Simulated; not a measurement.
# Si2N2O: phonon calculation

- system: Si2N2O (10 atoms in the cell)
- method: DFT PBE, scalar-relativistic, plane waves, PAW, no spin polarisation

The structure derives from an entry of the Crystallography Open Database. It belongs to a series of runs on one base structure; here: dielectric tensors at the zone centre. Figures and captions count atoms from 1; the log counts them from 0 in places.

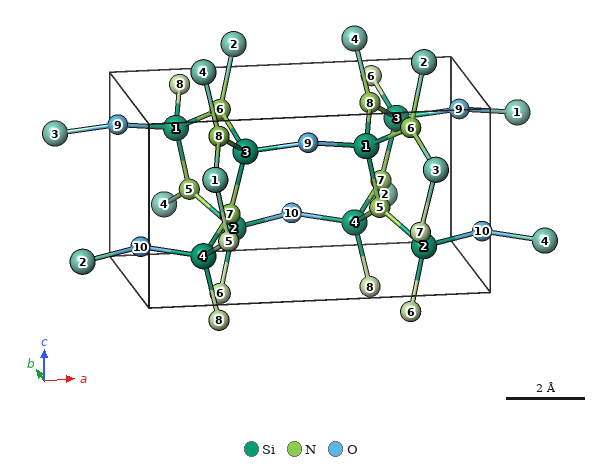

The structure as given in the input (ball-and-stick view of the cell 2 times as large as that of the calculation, set on its symmetry axes, seen slightly off an axis; neighbours outside the cell are drawn fainter; atoms are numbered from 1 in the order of the input).

## Input file
```yaml
crystal:
  lattice:
    - [4.4816174847, -2.774129713, 0.0]
    - [4.4816174847, 2.774129713, 0.0]
    - [0.0, 0.0, 4.8966409927]
  atoms:
    - { symbol: Si, position: [0.0265563395, 0.3273913368, 0.2755526289] }
    - { symbol: Si, position: [0.9734436605, 0.6726086632, 0.7755526289] }
    - { symbol: Si, position: [0.6726086632, 0.9734436605, 0.2755526289] }
    - { symbol: Si, position: [0.3273913368, 0.0265563395, 0.7755526289] }
    - { symbol: "N", position: [0.0957423665, 0.3428419323, 0.6197857887] }
    - { symbol: "N", position: [0.9042576335, 0.6571580677, 0.1197857887] }
    - { symbol: "N", position: [0.6571580677, 0.9042576335, 0.6197857887] }
    - { symbol: "N", position: [0.3428419323, 0.0957423665, 0.1197857887] }
    - { symbol: O, position: [0.7901820859, 0.2098179141, 0.2253231646] }
    - { symbol: O, position: [0.2098179141, 0.7901820859, 0.7253231646] }
basis:
  ecutwfc: 420
kpoints:
  mp_grid: { grid: [6, 6, 6] }
hamiltonian:
  xc: pbe
scf:
  occupations: { method: fixed }
output: {}
phonons:
  method: dfpt
  dielectric: true
  rigid_motions: translations
```

Run on 4 threads of Arm Neoverse V1, 24 GiB of memory available, shared host.

Launch command:
```bash
dft run input.yaml --threads 4 --pin off --max-ram 10240MiB --backend cpu --events-out ev --progress --plain --runs-dir out
```

## Output
```
Engine: dft, aarch64-unknown-linux-gnu
Pseudopotentials: kind: paw
Pseudopotential: Si, paw, valence charge 4, recommended cutoff 420 eV (normal), Si.paw
Pseudopotential: N, paw, valence charge 5, recommended cutoff 420 eV (normal), N.paw
Pseudopotential: O, paw, valence charge 6, recommended cutoff 420 eV (normal), O.paw
Functional definition: PBE
  parameter kappa = 0.804
  parameter beta = 0.06672455060314922
  exchange = pbe_x(kappa = kappa, mu = beta*pi^2/3)
  correlation = pbe_c(beta = beta)
Crystal: 10 atoms, lattice volume = 121.756 Å³
Basis set: ecut = 420 eV, 2359 PW (Γ), exchange–correlation on 72×72×72 points (8 copies of the dense FFT grid, shifted against one another)
Bands: 34, of which v1, the nominal top of the filled ones, is band 24 counted from 1 (23 counted from 0)
Symmetry: 4 space group operations
k-points: 112 of 216 (irreducible under 1 space group operation, time reversal used)
Non-local potential: Si, projectors of the file, l = 0: 2, l = 1: 2, l = 2: 2
Non-local potential: N, projectors of the file, l = 0: 2, l = 1: 2, l = 2: 1
Non-local potential: O, projectors of the file, l = 0: 2, l = 1: 2, l = 2: 1
PAW form: soft (Blöchl's): semilocal exchange-correlation on the pseudo side does not see the compensation charge
PAW one-centre angular grid: Si, 110 points (default); XC on 64 Gauss nodes
PAW one-centre angular grid: N, 110 points (default); XC on 64 Gauss nodes
PAW one-centre angular grid: O, 110 points (default); XC on 64 Gauss nodes
Initial density: superposition of atomic densities (neutral atoms: chi_scale 0, normalization atom), corrected by the library's trained network
Initial wavefunctions: pseudopotential atomic-orbital guess
Functional: x = pbe(κ = 0.804, μ = 0.2195149727645171), c = pbe(β = 0.06672455060314922)
SCF iter   1: F=—  HF=-5225.298873 eV  |F-HF|=—  |Δ(HF+E_count)|=         —  Δρ=2.06e-3  dr2=3.51e-3  ethr=1.77e-3  ⟨swp⟩=5.0  Hψ=16850  notcnv=0  defer=858
preconditioner: auto → Resta (q_TF=auto, 2.336 Å⁻¹)  ε∞=3.5  [insulator: Δε(μ)=4.892 eV  Ē_g=14.892 eV  n_scr=22 (ndim 8)  ℏωp=23.3 eV  f_vac=0.103  ε∞_Penn≈3.5]
SCF iter   2: F=—  HF=-5225.300360 eV  |F-HF|=—  |Δ(HF+E_count)|=   1.49e-3  Δρ=1.04e-3  dr2=5.37e-4  ethr=7.31e-6  ⟨swp⟩=2.3  Hψ=7644  notcnv=0  defer=896
SCF iter   3: F=—  HF=-5225.300797 eV  |F-HF|=—  |Δ(HF+E_count)|=   4.37e-4  Δρ=4.80e-4  dr2=1.45e-4  ethr=1.12e-6  ⟨swp⟩=2.8  Hψ=6094  notcnv=0  defer=894
SCF iter   4: F=—  HF=-5225.300993 eV  |F-HF|=—  |Δ(HF+E_count)|=   1.96e-4  Δρ=9.28e-5  dr2=8.67e-6  ethr=3.02e-7  ⟨swp⟩=2.0  Hψ=5723  notcnv=0  defer=896
SCF iter   5: F=—  HF=-5225.300997 eV  |F-HF|=—  |Δ(HF+E_count)|=   3.54e-6  Δρ=3.40e-5  dr2=1.38e-6  ethr=1.81e-8  ⟨swp⟩=2.0  Hψ=6099  notcnv=0  defer=631
SCF iter   6: F=—  HF=-5225.300999 eV  |F-HF|=—  |Δ(HF+E_count)|=   2.59e-6  Δρ=9.69e-6  dr2=1.29e-7  ethr=2.87e-9  ⟨swp⟩=2.3  Hψ=5500  notcnv=0  defer=441
SCF iter   7: F=—  HF=-5225.301000 eV  |F-HF|=—  |Δ(HF+E_count)|=   1.51e-7  Δρ=3.02e-6  dr2=1.01e-8  ethr=2.69e-10  ⟨swp⟩=2.1  Hψ=5264  notcnv=0  defer=448
SCF iter   8: F=—  HF=-5225.301000 eV  |F-HF|=—  |Δ(HF+E_count)|=   1.61e-8  Δρ=4.12e-7  dr2=2.28e-10  ethr=2.11e-11  ⟨swp⟩=2.2  Hψ=5862  notcnv=0  defer=451
SCF iter   9: F=-5225.301000 eV  HF=-5225.301000 eV  |F-HF|=1.46e-11  |Δ(HF+E_count)|=  4.73e-10  Δρ=1.05e-7  dr2=1.21e-11  ethr=1.00e-12  ⟨swp⟩=15.9  Hψ=27357  notcnv=0
SCF 1 converged in 9 iterations: F = -5225.301000 eV  dr2 = 1.21e-11
  greatest PAW one-centre occupation: 0.862 electrons in one spin orbital (limit 2), on the O atom at site 9 (counted from 0), in its partial waves of l = 0
NSCF: frozen V_eff on 2 k-points
DFPT response loops at Γ: preconditioner auto → none (the input reference at scf.mixing.eps_inf says where Resta's filter doesn't serve); β = 0.50; Broyden in place of MSR1
SCF converged after 9 iterations
Free energy (F): -5225.301000 eV
Harris-Foulkes:  -5225.301000 eV  (|F-HF|=1.46e-11)
Internal energy: -5225.301000 eV  (E = F + TS)
E sigma→0 (E₀):  -5225.301000 eV
Fermi energy:    5.214016 eV
--- Per-component energies (eV) ---
  E_band       = -90.919222
  E_kinetic    = 1074.528017
  E_local      = -2287.017866  (includes V_loc(G=0)·N_el)
  E_nonlocal   = 373.938648
  E_hartree    = 801.106883
  E_xc         = -616.503697
  E_vxc        = -691.429285  (∫ρ·V_xc dr)
  E_paw        = -2881.033996  (= ΣΔE_a)
  E_vpaw       = -163.158047  (= ΣTr[D̂ρ^β])
  E_aug_tail   = 0.005510  (compensation charges beyond the density's cutoff)
  E_ewald      = -1690.324499
  E_smearing   = -0.000000  (= −TS)
  E_closure    = -0.000000  (closes the sum)
  Σ components = -5225.301000   (vs F -5225.301000, Δ=0.00e0)
--- Band table (eV; the first three rows and the last of 112) ---
  k-point 0: bands = ["-14.0710", "-13.6058", "-10.9453", "-9.2426", "-9.0713", "-9.0072", "-3.8577", "-3.5476", "-3.0178", "-0.8529", "-0.2954", "-0.2627", "0.0380", "0.8084", "1.2088", "1.8707", "2.2245", "3.0086", "3.2221", "3.4857", "3.5071", "4.1648", "4.3905", "5.2140", "10.1205", "11.5036", "11.7370", "12.4866", "13.0210", "13.5223", "13.6168", "13.8646", "14.0612", "14.5382"]
  k-point 1: bands = ["-14.0344", "-13.6312", "-10.8666", "-9.2282", "-9.2070", "-9.0561", "-3.9715", "-3.7558", "-2.6041", "-0.9317", "-0.4044", "-0.2396", "0.4614", "1.0361", "1.1356", "1.7536", "2.2702", "3.0320", "3.1282", "3.2739", "3.4661", "4.1062", "4.4911", "5.1810", "10.4713", "11.5017", "12.0602", "12.4168", "12.6373", "12.7772", "13.0460", "13.9484", "13.9602", "14.9180"]
  k-point 2: bands = ["-13.9381", "-13.7050", "-10.6280", "-9.7215", "-9.1241", "-9.0338", "-4.1931", "-4.1125", "-1.5660", "-0.9466", "-0.5999", "-0.1062", "0.7079", "1.1733", "1.2169", "1.6156", "2.2772", "2.4630", "3.1583", "3.3817", "3.4793", "3.9812", "4.7366", "5.1262", "11.1757", "11.3934", "11.4600", "11.5438", "12.3121", "12.5006", "13.1464", "14.1131", "14.1344", "15.0176"]
  k-point 111: bands = ["-13.6986", "-13.6986", "-10.6176", "-10.6176", "-9.0463", "-9.0463", "-2.8859", "-2.8859", "-2.2362", "-2.2362", "0.3918", "0.3918", "0.5785", "0.5785", "1.5292", "1.5292", "2.1327", "2.1327", "2.9172", "2.9172", "3.6493", "3.6493", "4.5920", "4.5920", "11.1651", "11.1651", "12.1187", "12.1187", "12.9883", "12.9883", "13.2177", "13.2177", "15.1636", "15.1636"]
--- Phonons (Γ-DFPT): 9 representative perturbations + reference, on 112 of 216 k-points (Σ response iterations 34) ---
  k mesh reduced under 1 symmetry operation, with k and −k counted as one. Each operation leaves every solved perturbation unchanged. A smaller set is not considered because the run solves the response to a homogeneous field
  ASR residual: 9.397e-5 → 0.000e0 eV/Å²; symmetrization residual: 2.283e-6 eV/Å²
  ASR residual per site (eV/Å²): 9.40e-5 9.40e-5 9.40e-5 9.40e-5 2.84e-5 2.84e-5 2.84e-5 2.84e-5 6.66e-5 6.66e-5
  Γ frequencies (cm⁻¹): 0.00 0.00 0.00 176.89 208.96 241.21 268.43 308.36 353.08 387.70 412.92 413.28 434.75 466.20 489.00 600.43 628.49 650.67 703.10 704.87 857.29 863.37 880.81 889.16 909.90 945.94 947.65 949.29 1034.07 1034.22
  ε∞ (high-frequency dielectric tensor):
        3.152996    -0.000000     0.000000
       -0.000000     3.417141     0.000000
        0.000000     0.000000     3.556413
  ε⁰ (static dielectric tensor: ions relaxed, cell fixed):
        5.694972     0.000000    -0.000000
        0.000000     6.423238    -0.000000
       -0.000000    -0.000000     6.784850
  ε⁰ − ε∞ (ionic part):
        2.541976     0.000000    -0.000000
        0.000000     3.006097    -0.000000
       -0.000000    -0.000000     3.228436
  softest optical mode at Γ: 176.89 cm⁻¹; the repairs (sum rule, projections) moved no ω² at Γ by more than (1.67 cm⁻¹)²
  Born effective charges Z* (e; rows j = field, columns β = displacement):
    site 0:
         3.31377   -0.00768    0.03299
         0.38022    3.28359   -0.01763
        -0.11843   -0.00269    3.41368
    site 1:
         3.31377   -0.00768   -0.03299
         0.38022    3.28359    0.01763
         0.11843    0.00269    3.41368
    site 2:
         3.31377    0.00768   -0.03299
        -0.38022    3.28359   -0.01763
         0.11843   -0.00269    3.41368
    site 3:
         3.31377    0.00768    0.03299
        -0.38022    3.28359    0.01763
        -0.11843    0.00269    3.41368
    site 4:
        -1.54617   -0.51077   -0.31800
        -0.55194   -2.68307    0.08641
        -0.24589    0.13042   -2.78675
    site 5:
        -1.54617   -0.51077    0.31800
        -0.55194   -2.68307   -0.08641
         0.24589   -0.13042   -2.78675
    site 6:
        -1.54617    0.51077    0.31800
         0.55194   -2.68307    0.08641
         0.24589    0.13042   -2.78675
    site 7:
        -1.54617    0.51077   -0.31800
         0.55194   -2.68307   -0.08641
        -0.24589   -0.13042   -2.78675
    site 8:
        -3.53521    0.00000   -0.00000
         0.00000   -1.20102    0.02740
         0.00000   -0.02287   -1.25386
    site 9:
        -3.53521    0.00000    0.00000
         0.00000   -1.20102   -0.02740
        -0.00000    0.02287   -1.25386
  Z* charge neutrality: 5.296e-6 e pre-enforcement
  k-mesh period / interband length: 29.4 Å / 1.33 Å = 22.17 at k = (0.0000, 0.0000, 0.0000), direct gap 4.906 eV — 14 or more, which is no proof of convergence
  optical modes at Γ without the LO–TO term, one row a degenerate level:
      ω (cm⁻¹)  modes    IR ((D/Å)²/amu)
        176.89      1             0.0044
        208.96      1             0.1675
        241.21      1             0.6364
        268.43      1             0.0000
        308.36      1             1.0971
        353.08      1             5.5495
        387.70      1             0.0000
        412.92      1             9.3657
        413.28      1             0.6345
        434.75      1             0.0000
        466.20      1             3.4383
        489.00      1            13.0841
        600.43      1             0.0000
        628.49      1             0.1382
        650.67      1             1.4463
        703.10      1             0.0749
        704.87      1             0.3688
        857.29      1            65.5514
        863.37      1            24.1802
        880.81      1             0.0000
        889.16      1            76.3367
        909.90      1            18.9993
        945.94      1             0.0000
        947.65      1            28.3000
        949.29      1             1.0631
       1034.07      1            23.9283
       1034.22      1             0.0000
  optical modes at Γ + LO–TO along q̂ = [1.0000, 0.0000, 0.0000]:
      ω (cm⁻¹)  modes    IR ((D/Å)²/amu)
        176.89      1             0.0044
        208.96      1             0.1675
        241.21      1             0.6364
        268.43      1             0.0000
        308.36      1             1.0971
        353.08      1             5.5495
        387.70      1             0.0000
        412.92      1             9.3657
        414.87      1             0.0871
        434.75      1             0.0000
        466.20      1             3.4383
        531.18      1             4.4053
        600.43      1             0.0000
        628.92      1             0.0690
        650.67      1             1.4463
        703.10      1             0.0749
        704.87      1             0.3688
        857.29      1            65.5514
        880.81      1             0.0000
        889.16      1            76.3367
        890.38      1             2.3674
        909.90      1            18.9993
        945.94      1             0.0000
        949.29      1             1.0631
        991.21      1             4.2642
       1034.22      1             0.0000
       1180.71      1            79.0722
  optical modes at Γ + LO–TO along q̂ = [0.0000, 1.0000, 0.0000]:
      ω (cm⁻¹)  modes    IR ((D/Å)²/amu)
        176.89      1             0.0044
        209.96      1             0.0402
        241.21      1             0.6364
        268.43      1             0.0000
        312.40      1             0.2166
        353.08      1             5.5495
        387.70      1             0.0000
        413.28      1             0.6345
        434.75      1             0.0000
        446.86      1             3.3513
        466.20      1             3.4383
        489.00      1            13.0841
        600.43      1             0.0000
        628.49      1             0.1382
        653.68      1             0.4024
        703.23      1             0.0175
        704.87      1             0.3688
        857.29      1            65.5514
        863.37      1            24.1802
        880.81      1             0.0000
        909.90      1            18.9993
        945.94      1             0.0000
        947.65      1            28.3000
        948.23      1             0.1427
       1034.07      1            23.9283
       1034.22      1             0.0000
       1102.48      1            85.3806
  optical modes at Γ + LO–TO along q̂ = [0.0000, 0.0000, 1.0000]:
      ω (cm⁻¹)  modes    IR ((D/Å)²/amu)
        176.92      1             0.0010
        208.96      1             0.1675
        244.24      1             0.1393
        268.43      1             0.0000
        308.36      1             1.0971
        373.30      1             1.5481
        387.70      1             0.0000
        412.92      1             9.3657
        413.28      1             0.6345
        434.75      1             0.0000
        478.01      1             1.4464
        489.00      1            13.0841
        600.43      1             0.0000
        628.49      1             0.1382
        650.67      1             1.4463
        703.10      1             0.0749
        705.39      1             0.0588
        863.37      1            24.1802
        880.81      1             0.0000
        889.16      1            76.3367
        896.27      1             0.9073
        945.94      1             0.0000
        947.65      1            28.3000
        949.29      1             1.0631
       1034.07      1            23.9283
       1034.22      1             0.0000
       1094.17      1            90.4472
```

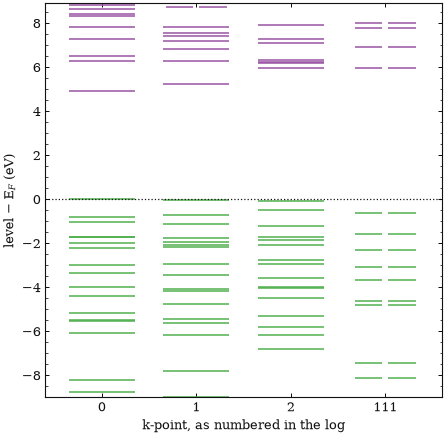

Kohn–Sham levels near the Fermi level (dotted) at the few k-points that the log prints; levels within 0.02 eV of each other stand side by side. Among these points the highest filled and lowest empty levels are 4.91 eV apart, which is the gap on the mesh.

## Results in brief

```tsv
quantity	value
outcome	converged
space group (tolerance 0.01 Å)	Cmc2₁ (36)
electrons treated	48
free energy	−5225.3010 eV
Fermi energy	5.214 eV
gap on the k-point mesh	4.91 eV
ε∞ (xx, yy, zz)	3.15, 3.42, 3.56
wall time	3.6 min (CPU time 14 min)
peak memory	2 GiB
```
